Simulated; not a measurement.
# Geometry relaxation, with input and output: WN

WN (Fm-3m, 2 atoms in the cell), computed with DFT r2SCAN, scalar-relativistic, plane waves, PAW, no spin polarisation.

The structure was made by swapping elements on the sites of another compound; it need not be a known phase. It belongs to a series of runs on one base structure; here: Ta -> W on all its sites, cell and atoms relaxed. Figures and captions count atoms from 1; the log counts them from 0 in places.

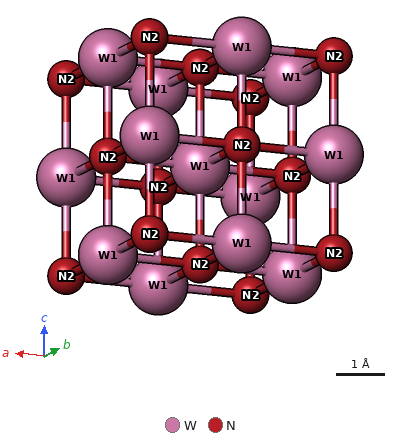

**Figure 1.** The structure as given in the input (ball-and-stick view of the cell 4 times as large as that of the calculation, set on its symmetry axes, seen at an oblique angle; atoms are numbered from 1 in the order of the input).

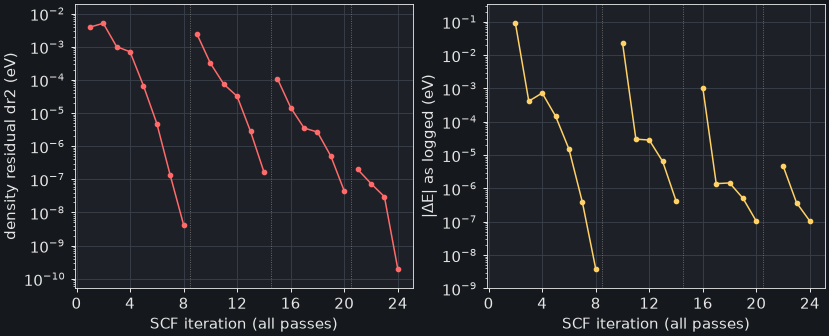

**Figure 2.** Convergence of the self-consistent field: density residual dr2 and size of the energy change against the SCF iteration. The dotted lines part the SCF passes of the relaxation: geometry steps, rejected trials and re-solves on a re-selected basis. The passes take 8, 6, 6 and 4 iterations.

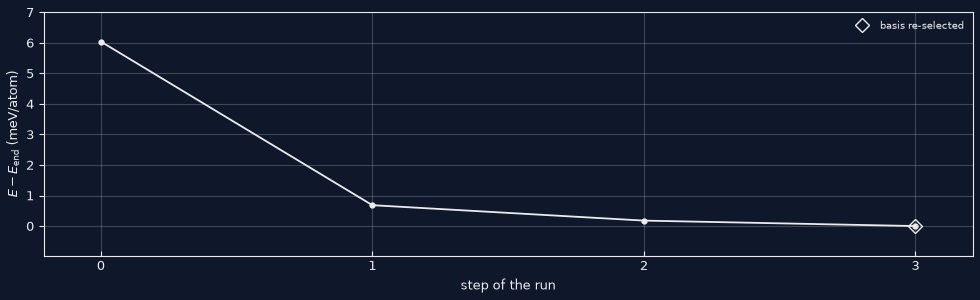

**Figure 3.** Progress of the relaxation, step by step (the first geometry is step 0 here and step 1 in the log).

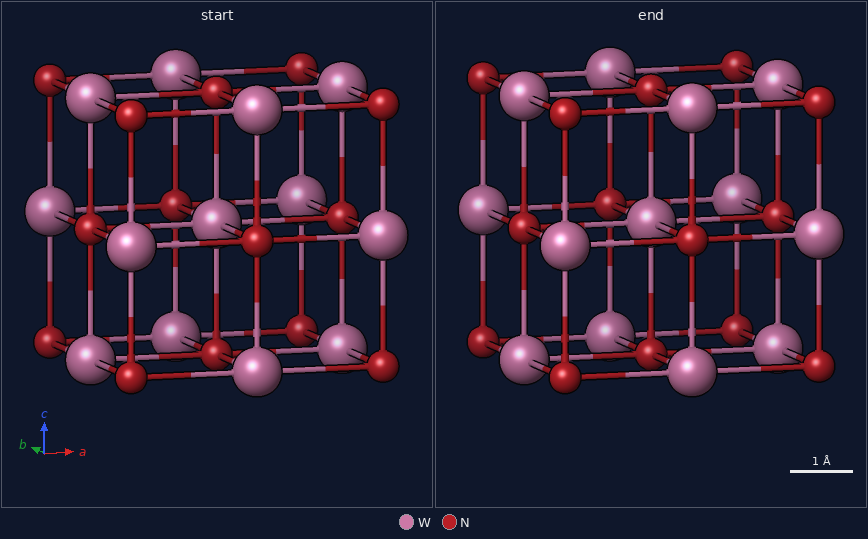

**Figure 4.** Before (left) and after (right) the relaxation, at one scale (ball-and-stick view of the cell 4 times as large as that of the calculation, set on its symmetry axes, seen slightly off an axis). The atoms keep their places relative to the cell (all moves are under 0.005 Å). The drawn cell changes as follows: a = b = c 4.300 → 4.332 Å (+0.8 %); the volume changes by +2.3 %. Distances before and after: W1–N2 2.150 → 2.166 Å. The space group stays Fm-3m (No. 225). Over 2 geometry steps the energy falls by 5.9 meV per atom. All forces vanish by symmetry, so only the cell relaxes. The pressure goes from 8.82 to −0.08 GPa. A last SCF at the same geometry on a re-selected plane-wave basis shifts the energy by −0.2 meV per atom. (Atoms are counted from 1 in the order of the input.)

These pictures come from the run below.

### Input
```yaml
crystal:
  lattice:
    - [0.0, 2.1497851685, 2.1497851685]
    - [2.1497851685, 0.0, 2.1497851685]
    - [2.1497851685, 2.1497851685, 0.0]
  atoms:
    - { symbol: W, position: [0.5, 0.5, 0.5] }
    - { symbol: "N", position: [0.0, 0.0, 0.0] }
basis:
  ecutwfc: 500
kpoints:
  mp_grid: { grid: [8, 8, 8] }
hamiltonian:
  xc: r2scan
scf:
  occupations: { method: gaussian, width: 0.1 }
output:
  forces: true
  stress: true
  eigenvalues: true
relax:
  adjacent_minimum: "off"
  f_tol: 0.05
  max_steps: 60
  cell: { stress_tol: 0.5 }
```

Command:
```bash
dft run input.yaml --threads 1 --pin off --max-ram 2560MiB --backend cpu --events-out ev --progress --plain --runs-dir out
```

### Output
```
Engine: dft, aarch64-unknown-linux-gnu
Pseudopotentials: kind: paw
Pseudopotential: W, paw, valence charge 14, recommended cutoff 500 eV (meta_gga), W.paw
Pseudopotential: N, paw, valence charge 5, recommended cutoff 500 eV (meta_gga), N.paw
Functional definition: r2SCAN
  parameter k0 = 0.174
  parameter k1 = 0.065
  parameter a1 = 4.9479
  exchange = r2scan_x(k0 = k0, k1 = k1, a1 = a1)
  correlation = r2scan_c
Crystal: 2 atoms, lattice volume = 19.871 Å³
Basis set: ecut = 500 eV, 531 PW (Γ), exchange–correlation on 96×96×96 points (64 copies of the dense FFT grid, shifted against one another)
Bands: 14, of which v1, the nominal top of the filled ones, is band 10 counted from 1 (9 counted from 0)
Symmetry: 48 space group operations
Space group: Fm-3m (ITA 225), of the structure as read, at distance tolerance 2.7e-5 Å
k-points: 29 of 512
Non-local potential: W, projectors of the file, l = 0: 3, l = 1: 2, l = 2: 2, l = 3: 1
Non-local potential: N, projectors of the file, l = 0: 2, l = 1: 2, l = 2: 1
PAW form: soft (Blöchl's): semilocal exchange-correlation on the pseudo side does not see the compensation charge
PAW frozen core: W, regenerated for the run's functional (the file was generated under x = pbe(κ = 0.804, μ = 0.2195149727645171), c = pbe(β = 0.06672455060314922))
PAW frozen core: N, regenerated for the run's functional (the file was generated under x = pbe(κ = 0.804, μ = 0.2195149727645171), c = pbe(β = 0.06672455060314922))
PAW one-centre angular grid: W, 590 points (default); XC on 160 Gauss nodes
PAW one-centre angular grid: N, 302 points (default); XC on 160 Gauss nodes
Initial density: superposition of atomic densities (neutral atoms: chi_scale 0, normalization atom), corrected by the library's trained network
Initial wavefunctions: pseudopotential atomic-orbital guess
Functional: x = r2scan, c = r2scan; τ floored in thin density (d = 2e-4 eV/Å³)
SCF iter   1: F=—  HF=-10781.418422 eV  |F-HF|=—  |Δ(HF+E_count)|=         —  Δρ=8.73e-3  dr2=3.90e-3  dr2_τ=1.75e-1  ethr=1.77e-3  ⟨swp⟩=5.2  Hψ=2115  notcnv=0
preconditioner: auto → none  [insulator: Δε(μ)=0.222 eV  Ē_g=12.222 eV  σ=0.100 eV  W_gap=0.82  n_scr=8 (ndim 8)  ℏωp=27.6 eV  f_vac=0.000  D(μ)=0.23/eV (n_scr^D=0)  ε∞_Penn≈6.1]
SCF iter   2: F=—  HF=-10781.508202 eV  |F-HF|=—  |Δ(HF+E_count)|=   8.98e-2  Δρ=6.88e-3  dr2=5.09e-3  dr2_τ=4.29e-4  ethr=2.05e-5  ⟨swp⟩=2.0  Hψ=1004  notcnv=0  defer=11
SCF iter   3: F=—  HF=-10781.508616 eV  |F-HF|=—  |Δ(HF+E_count)|=   4.14e-4  Δρ=4.05e-3  dr2=1.00e-3  dr2_τ=2.45e-4  ethr=2.05e-5  ⟨swp⟩=2.0  Hψ=538  notcnv=0  defer=11
SCF iter   4: F=—  HF=-10781.509342 eV  |F-HF|=—  |Δ(HF+E_count)|=   7.27e-4  Δρ=1.83e-3  dr2=7.04e-4  dr2_τ=4.74e-5  ethr=5.27e-6  ⟨swp⟩=2.3  Hψ=644  notcnv=0  defer=11
SCF iter   5: F=—  HF=-10781.509195 eV  |F-HF|=—  |Δ(HF+E_count)|=   1.47e-4  Δρ=5.51e-4  dr2=6.66e-5  dr2_τ=2.36e-6  ethr=3.71e-6  ⟨swp⟩=1.8  Hψ=471  notcnv=0  defer=11
SCF iter   6: F=—  HF=-10781.509180 eV  |F-HF|=—  |Δ(HF+E_count)|=   1.51e-5  Δρ=1.56e-4  dr2=4.81e-6  dr2_τ=1.93e-7  ethr=3.51e-7  ⟨swp⟩=2.0  Hψ=485  notcnv=0  defer=11
SCF iter   7: F=—  HF=-10781.509180 eV  |F-HF|=—  |Δ(HF+E_count)|=   3.89e-7  Δρ=2.65e-5  dr2=1.33e-7  dr2_τ=5.85e-9  ethr=2.53e-8  ⟨swp⟩=2.2  Hψ=536  notcnv=0  defer=11
SCF iter   8: F=-10781.509180 eV  HF=-10781.509180 eV  |F-HF|=1.54e-9  |Δ(HF+E_count)|=   3.86e-9  Δρ=4.94e-6  dr2=4.24e-9  dr2_τ=2.76e-10  ethr=5.26e-10  ⟨swp⟩=6.7  Hψ=1693  notcnv=0
SCF 1 converged in 8 iterations: F = -10781.509180 eV  dr2 = 4.24e-9
  greatest PAW one-centre occupation: 0.999 electrons in one spin orbital (limit 2), on the W atom at site 0 (counted from 0), in its partial waves of l = 0
relax step   1: F+E_penalty+E_count = -10781.50917952 eV  Δ(F+E_penalty+E_count) = +0.000e0 eV  max|allowed force component| = 1.187e-29 eV/Å  Δτ_max = 0.0000 Å  P = +8.822 GPa  Ω = 19.871 Å³  (8 SCF iters, dr2 threshold 1.00e-7 eV, accepted)
Crystal: 2 atoms, lattice volume = 20.445 Å³
Initial density: handed on by an earlier stage of this run
Initial wavefunctions: those handed on with the density
iter 1 solved again at ethr=1.23e-5 eV; its pass at ethr=3.10e-3 eV (dr2=2.35e-3 eV) is discarded
SCF iter   1: F=—  HF=-10781.496410 eV  |F-HF|=—  |Δ(HF+E_count)|=         —  Δρ=3.40e-3  dr2=2.39e-3  dr2_τ=2.02e-2  ethr=1.23e-5  ⟨swp⟩=1.0  Hψ=2425  notcnv=0
preconditioner: auto → none  [insulator: Δε(μ)=0.256 eV  Ē_g=11.862 eV  σ=0.100 eV  W_gap=0.82  n_scr=8 (ndim 8)  ℏωp=27.2 eV  f_vac=0.000  D(μ)=0.21/eV (n_scr^D=0)  ε∞_Penn≈6.3]
SCF iter   2: F=—  HF=-10781.519904 eV  |F-HF|=—  |Δ(HF+E_count)|=   2.35e-2  Δρ=1.39e-3  dr2=3.19e-4  dr2_τ=1.83e-4  ethr=1.23e-5  ⟨swp⟩=2.0  Hψ=767  notcnv=0
SCF iter   3: F=—  HF=-10781.519874 eV  |F-HF|=—  |Δ(HF+E_count)|=   3.01e-5  Δρ=6.83e-4  dr2=7.44e-5  dr2_τ=7.56e-6  ethr=1.68e-6  ⟨swp⟩=2.9  Hψ=676  notcnv=0
SCF iter   4: F=—  HF=-10781.519902 eV  |F-HF|=—  |Δ(HF+E_count)|=   2.82e-5  Δρ=3.91e-4  dr2=3.19e-5  dr2_τ=3.87e-6  ethr=3.92e-7  ⟨swp⟩=2.1  Hψ=597  notcnv=0
SCF iter   5: F=—  HF=-10781.519896 eV  |F-HF|=—  |Δ(HF+E_count)|=   6.43e-6  Δρ=1.14e-4  dr2=2.79e-6  dr2_τ=1.09e-7  ethr=1.68e-7  ⟨swp⟩=1.6  Hψ=472  notcnv=0
SCF iter   6: F=-10781.519895 eV  HF=-10781.519895 eV  |F-HF|=1.11e-7  |Δ(HF+E_count)|=   4.23e-7  Δρ=2.97e-5  dr2=1.67e-7  dr2_τ=4.83e-9  ethr=1.05e-9  ⟨swp⟩=3.7  Hψ=1605  notcnv=0
SCF 2 converged in 6 iterations: F = -10781.519895 eV  dr2 = 1.67e-7
relax step   2: F+E_penalty+E_count = -10781.51989514 eV  Δ(F+E_penalty+E_count) = -1.072e-2 eV  max|allowed force component| = 1.548e-29 eV/Å  Δτ_max = 0.0000 Å  P = -2.309 GPa  Ω = 20.445 Å³  energy of the carried Pulay correction = -4.512e-4 eV  (6 SCF iters, dr2 threshold 2.00e-7 eV, accepted)
Crystal: 2 atoms, lattice volume = 20.323 Å³
iter 1 solved again at ethr=6.15e-7 eV; its pass at ethr=3.10e-3 eV (dr2=1.17e-4 eV) is discarded
SCF iter   1: F=—  HF=-10781.519877 eV  |F-HF|=—  |Δ(HF+E_count)|=         —  Δρ=7.35e-4  dr2=1.10e-4  dr2_τ=8.65e-4  ethr=6.15e-7  ⟨swp⟩=2.0  Hψ=2387  notcnv=0
preconditioner: auto → none  [insulator: Δε(μ)=0.263 eV  Ē_g=11.965 eV  σ=0.100 eV  W_gap=0.83  n_scr=8 (ndim 8)  ℏωp=27.3 eV  f_vac=0.000  D(μ)=0.20/eV (n_scr^D=0)  ε∞_Penn≈6.2]
SCF iter   2: F=—  HF=-10781.520906 eV  |F-HF|=—  |Δ(HF+E_count)|=   1.03e-3  Δρ=2.93e-4  dr2=1.46e-5  dr2_τ=8.85e-6  ethr=5.78e-7  ⟨swp⟩=2.0  Hψ=662  notcnv=0
SCF iter   3: F=—  HF=-10781.520905 eV  |F-HF|=—  |Δ(HF+E_count)|=   1.39e-6  Δρ=1.47e-4  dr2=3.53e-6  dr2_τ=3.04e-7  ethr=7.69e-8  ⟨swp⟩=2.7  Hψ=648  notcnv=0
SCF iter   4: F=—  HF=-10781.520906 eV  |F-HF|=—  |Δ(HF+E_count)|=   1.46e-6  Δρ=1.11e-4  dr2=2.66e-6  dr2_τ=2.66e-7  ethr=1.86e-8  ⟨swp⟩=2.8  Hψ=711  notcnv=0
SCF iter   5: F=—  HF=-10781.520906 eV  |F-HF|=—  |Δ(HF+E_count)|=   5.05e-7  Δρ=4.67e-5  dr2=4.99e-7  dr2_τ=6.08e-9  ethr=1.40e-8  ⟨swp⟩=1.2  Hψ=431  notcnv=0
SCF iter   6: F=-10781.520905 eV  HF=-10781.520905 eV  |F-HF|=3.58e-8  |Δ(HF+E_count)|=   1.03e-7  Δρ=1.42e-5  dr2=4.45e-8  dr2_τ=5.12e-10  ethr=1.05e-9  ⟨swp⟩=4.6  Hψ=1336  notcnv=0
SCF 3 converged in 6 iterations: F = -10781.520905 eV  dr2 = 4.45e-8
relax step   3: F+E_penalty+E_count = -10781.52090543 eV  Δ(F+E_penalty+E_count) = -1.010e-3 eV  max|allowed force component| = 1.412e-29 eV/Å  Δτ_max = 0.0000 Å  P = -0.087 GPa  Ω = 20.323 Å³  energy of the carried Pulay correction = -3.566e-4 eV  (6 SCF iters, dr2 threshold 2.00e-7 eV, accepted)
Initial wavefunctions: pseudopotential atomic-orbital guess (no wavefunctions were taken with the density)
iter 1 solved again at ethr=1.62e-8 eV; its pass at ethr=3.10e-3 eV (dr2=3.08e-6 eV) is discarded
SCF iter   1: F=—  HF=-10781.521257 eV  |F-HF|=—  |Δ(HF+E_count)|=         —  Δρ=8.97e-5  dr2=2.00e-7  dr2_τ=1.53e-6  ethr=1.62e-8  ⟨swp⟩=4.0  Hψ=3289  notcnv=0
preconditioner: auto → none  [insulator: Δε(μ)=0.264 eV  Ē_g=11.959 eV  σ=0.100 eV  W_gap=0.83  n_scr=8 (ndim 8)  ℏωp=27.3 eV  f_vac=0.000  D(μ)=0.20/eV (n_scr^D=0)  ε∞_Penn≈6.2]
SCF iter   2: F=—  HF=-10781.521262 eV  |F-HF|=—  |Δ(HF+E_count)|=   4.67e-6  Δρ=4.57e-5  dr2=7.42e-8  dr2_τ=8.35e-8  ethr=1.05e-9  ⟨swp⟩=2.1  Hψ=577  notcnv=0
SCF iter   3: F=—  HF=-10781.521262 eV  |F-HF|=—  |Δ(HF+E_count)|=   3.72e-7  Δρ=2.29e-5  dr2=2.99e-8  dr2_τ=2.30e-8  ethr=3.90e-10  ⟨swp⟩=2.1  Hψ=556  notcnv=0
SCF iter   4: F=-10781.521262 eV  HF=-10781.521262 eV  |F-HF|=5.51e-10  |Δ(HF+E_count)|=   1.04e-7  Δρ=1.94e-6  dr2=1.99e-10  dr2_τ=7.60e-11  ethr=1.05e-11  ⟨swp⟩=3.5  Hψ=1668  notcnv=0
SCF 4 converged in 4 iterations: F = -10781.521262 eV  dr2 = 1.99e-10
relax step   4: F+E_penalty+E_count = -10781.52126227 eV  Δ(F+E_penalty+E_count) = -3.568e-4 eV  max|allowed force component| = 7.428e-30 eV/Å  Δτ_max = 0.0000 Å  P = -0.083 GPa  Ω = 20.323 Å³  stress off target by 8.33e-2 GPa  SCF on the basis re-selected at this cell (its energy is not comparable with the rows above)  (4 SCF iters)
basis re-selected at this cell: Δ(F+E_penalty+E_count) = -3.568e-4 eV, ΔP = +0.004 GPa vs the last step (what re-selecting the basis moved, of the pressure what is left beyond the Pulay correction that the steps carried, after the strain that the cell walked since its last selection, with what the two solves' SCF thresholds leave and, on support functions, any second-order correction that the steps lacked; it is no measure of the basis error at this ecutwfc). This SCF's stress stands 8.33e-2 GPa from its target on what of the cell is left free (relax.cell.stress_tol is 5.00e-1 GPa) and its largest allowed force component is 7.43e-30 eV/Å (relax.f_tol is 5.00e-2 eV/Å): within both
SCF converged after 4 iterations
Free energy (F): -10781.521262 eV
Harris-Foulkes:  -10781.521262 eV  (|F-HF|=5.51e-10)
Internal energy: -10781.520277 eV  (E = F + TS)
E sigma→0 (E₀):  -10781.520770 eV
Entropy (-TS):   -0.000985 eV (-0.492 meV/atom)
Fermi energy:    23.161018 eV
--- Per-component energies (eV) ---
  E_band       = -55.389914
  E_kinetic    = 587.421821
  E_local      = -682.416907  (includes V_loc(G=0)·N_el)
  E_nonlocal   = 47.101315
  E_hartree    = 236.509412
  E_xc         = -309.327151
  E_vxc        = -345.125490  (∫ρ·V_xc dr)
  E_paw        = -8722.581322  (= ΣΔE_a)
  E_vpaw       = -153.560007  (= ΣTr[D̂ρ^β])
  E_aug_tail   = -0.000017  (compensation charges beyond the density's cutoff)
  E_vtau       = 18.170555  (kinetic-family band-sum trace: ∫τ·v_τ [+ j·A + Jᵃ·Aᵃ] dr)
  E_ewald      = -1937.609917
  E_core_change = -0.617513  (= ΣΔE_core)
  E_smearing   = -0.000985  (= −TS)
  E_closure    = 0.000000  (closes the sum)
  Σ components = -10781.521262   (vs F -10781.521262, Δ=0.00e0)
--- Forces (eV/Å), atoms counted from 1 ---
  atom   1  W     -0.00000000    -0.00000000    -0.00000000
  atom   2  N     -0.00000000     0.00000000     0.00000000
  max |Σ_I F_I| component: 1.46e-29 eV/Å
--- Stress (GPa, compression-positive) ---
       -0.083295      -0.000000      -0.000000
       -0.000000      -0.083295       0.000000
       -0.000000       0.000000      -0.083295
  P = ⅓ Tr σ = -0.0833 GPa (-0.833 kbar)
--- Band table (eV; the first three rows and the last of 29) ---
  k-point 0: bands = ["-54.5739", "-17.9540", "-17.9540", "-17.9540", "2.5701", "18.7407", "18.7407", "18.7407", "19.8347", "19.8347", "19.8347", "22.0231", "22.0231", "24.9181"]
  k-point 1: bands = ["-54.5668", "-18.0658", "-17.9647", "-17.9647", "2.9392", "16.9620", "17.4652", "17.4652", "20.3856", "20.3856", "20.6437", "23.5805", "23.5805", "25.9937"]
  k-point 2: bands = ["-54.5497", "-18.3274", "-17.9904", "-17.9904", "3.9053", "14.5192", "15.8926", "15.8926", "21.5386", "21.5386", "21.5482", "26.2780", "26.2780", "27.8841"]
  k-point 28: bands = ["-54.5094", "-18.3901", "-18.3901", "-18.2174", "4.5824", "14.7015", "15.3239", "15.3239", "22.0954", "22.0954", "25.1405", "26.1993", "26.7044", "33.3488"]
--- Relaxed structure (3 steps of the walk, 3 accepted, 1 SCFs on fresh bases) ---
  F+E_penalty+E_count = -10781.52126227 eV   max|allowed force component| = 7.428e-30 eV/Å   (the final SCF, on the basis selected at the relaxed cell)
  cell:  # Å, volume = 20.3235 Å³
    - [1.5286116098686768e-33, 2.1659872182841977, 2.1659872182841977]
    - [2.1659872182841977, 1.1082434171547907e-33, 2.1659872182841977]
    - [2.1659872182841977, 2.1659872182841977, 5.987062138652317e-34]
  atoms:
    - { symbol: W, position: [0.5, 0.5, 0.5] }
    - { symbol: N, position: [-4.665994199783623e-36, 1.0498486949458827e-36, 4.782644054777937e-36] }
```

### Trajectory as extended XYZ (Å, eV, eV/Å), 4 frames, from step=1 to step=4
```
2
Lattice="0.0000 2.1498 2.1498 2.1498 0.0000 2.1498 2.1498 2.1498 0.0000" Properties=species:S:1:pos:R:3:forces:R:3 step=1 energy=-10781.50918 pressure_GPa=8.82
W     2.1498    2.1498    2.1498    0.0000   0.0000   0.0000
N     0.0000    0.0000    0.0000    0.0000   0.0000   0.0000
2
Lattice="0.0000 2.1703 2.1703 2.1703 0.0000 2.1703 2.1703 2.1703 0.0000" Properties=species:S:1:pos:R:3:forces:R:3 step=2 energy=-10781.51989 pressure_GPa=-2.31
W     2.1703    2.1703    2.1703    0.0000   0.0000   0.0000
N     0.0000    0.0000    0.0000    0.0000   0.0000   0.0000
2
Lattice="0.0000 2.1660 2.1660 2.1660 0.0000 2.1660 2.1660 2.1660 0.0000" Properties=species:S:1:pos:R:3:forces:R:3 step=3 energy=-10781.52090 pressure_GPa=-0.09
W     2.1660    2.1660    2.1660    0.0000   0.0000   0.0000
N     0.0000    0.0000    0.0000    0.0000   0.0000   0.0000
2
Lattice="0.0000 2.1660 2.1660 2.1660 0.0000 2.1660 2.1660 2.1660 0.0000" Properties=species:S:1:pos:R:3:forces:R:3 step=4 energy=-10781.52126 pressure_GPa=-0.08
W     2.1660    2.1660    2.1660    0.0000   0.0000   0.0000
N     0.0000    0.0000    0.0000    0.0000   0.0000   0.0000
```

### Results in brief

```json
{"quantity": "outcome", "value": "converged"}
{"quantity": "space group (tolerance 0.01 Å)", "value": "Fm-3m (225)"}
{"quantity": "electrons treated", "value": "19"}
{"quantity": "free energy", "value": "−10781.5213 eV"}
{"quantity": "Fermi energy", "value": "23.161 eV"}
{"quantity": "gap on the k-point mesh", "value": "none (metallic)"}
{"quantity": "pressure", "value": "−0.08 GPa"}
{"quantity": "final volume", "value": "20.32 Å³"}
{"quantity": "largest force (length of the vector) at the end", "value": "under 0.001 eV/Å"}
{"quantity": "final cell", "value": "a = 3.063 Å, b = 3.063 Å, c = 3.063 Å, α = 60.00°, β = 60.00°, γ = 60.00°"}
{"quantity": "hardware", "value": "1 thread of Arm Neoverse V1, 24 GiB of memory available, shared host"}
{"quantity": "wall time", "value": "7.1 s"}
{"quantity": "peak memory", "value": "0.34 GiB"}
```

Spin–orbit coupling is left out, which matters for W. The cell holds an odd number of electrons but the run has no spin polarisation.
